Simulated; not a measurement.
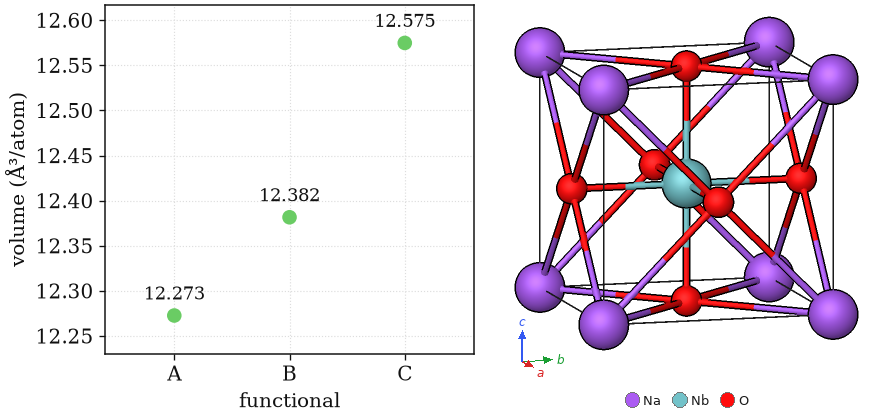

The picture above shows the volume by functional for NaNbO₃, space group Pm-3m (No. 221). The labels are replaced by letters. In alphabetical order the cases are: PBE; PBE+D3(BJ); PBEsol. The conventional cell is drawn beside the plot.

The cell holds 5 atoms.

Calculation: volume and cell lengths of one structure relaxed by several density functionals; plane waves with PAW datasets, Γ-centred k mesh. All runs: no spin polarisation.

```json
{"setting": "occupations", "value": "Gaussian"}
{"setting": "smearing width", "value": "0.02 eV"}
```

The space group named is that of the starting cell.

**Which letter stands for which functional?**

A: PBEsol (12.3 Å³/atom); B: PBE+D3(BJ) (12.4 Å³/atom); C: PBE (12.6 Å³/atom).

Time and hardware: 3 of the runs behind this (inputs of 5 atoms) took 5 to 15 s of wall time each, on one thread of Intel Xeon Platinum 8488C (Sapphire Rapids). The hosts were shared, so the times are rough. The program was a development build.
